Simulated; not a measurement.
```
V Zr O
1.0
     5.11583    5.11583    5.11583
    -5.11583    5.11583   -5.11583
    -5.11583   -5.11583    5.11583
V Zr O
1 15 32
Direct
  0.50000 0.25000 0.25000
  0.50000 0.00188 0.49812
  0.74812 0.00188 0.25000
  0.50000 0.75000 0.75000
  0.74812 0.74625 0.49812
  0.00000 0.75000 0.25000
  0.50000 0.49812 0.00188
  0.74812 0.49812 0.74625
  0.99625 0.49812 0.49812
  0.25188 0.49812 0.25000
  0.74812 0.25000 0.00188
  0.00000 0.25000 0.75000
  0.25188 0.25000 0.49812
  0.00375 0.00188 0.00188
  0.25188 0.00188 0.75375
  0.25188 0.75375 0.00188
  0.25801 0.00801 0.00801
  0.25126 0.75079 0.25000
  0.50000 0.75079 0.00126
  0.24953 0.49874 0.49874
  0.50000 0.49199 0.25000
  0.74874 0.49874 0.99953
  0.25126 0.25000 0.75079
  0.50000 0.25000 0.49199
  0.74199 0.25000 0.25000
  0.00079 0.25000 0.00126
  0.50000 0.00126 0.75079
  0.74874 0.99953 0.49874
  0.00079 0.00126 0.25000
  0.75047 0.74921 0.74921
  0.99921 0.74921 0.50047
  0.99921 0.50047 0.74921
  0.75047 0.00126 0.00126
  0.74874 0.74921 0.25000
  0.00079 0.75079 0.99953
  0.74199 0.49199 0.49199
  0.99921 0.49874 0.25000
  0.25126 0.50047 0.00126
  0.74874 0.25000 0.74921
  0.99921 0.25000 0.49874
  0.25801 0.25000 0.25000
  0.50000 0.25000 0.00801
  0.00079 0.99953 0.75079
  0.25126 0.00126 0.50047
  0.50000 0.00801 0.25000
  0.24953 0.75079 0.75079
  0.50000 0.74921 0.49874
  0.50000 0.49874 0.74921
```

Spin-polarised.

These are results of DFT PBE, scalar-relativistic, plane waves, PAW, not measurements.

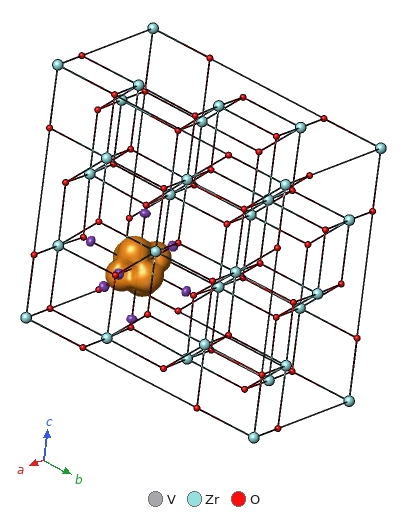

Zr15VO32 (cell with a defect). Isosurfaces of the spin density (up minus down) at +0.04 (orange) and −0.04 e/Å³ (purple), seen slightly off an axis. Sticks mark near contacts.

> Where is the spin, and how is it ordered?

The largest spin moments sit on V: +0.9 μB in one cell of 48 atoms: a single local moment. The cell of the calculation (48 atoms) carries 1.0 μB of net spin moment.

A run of the PBE relaxation behind this (48 atoms in its input) took 1.7 min on 4 threads of Arm Neoverse V1, with a peak memory of 2.3 GiB. The command was `dft run input.yaml --threads 4 --pin off --max-ram 6144MiB --backend cpu --events-out ev --progress --plain --runs-dir out`. The host was shared, and the program was a development build.
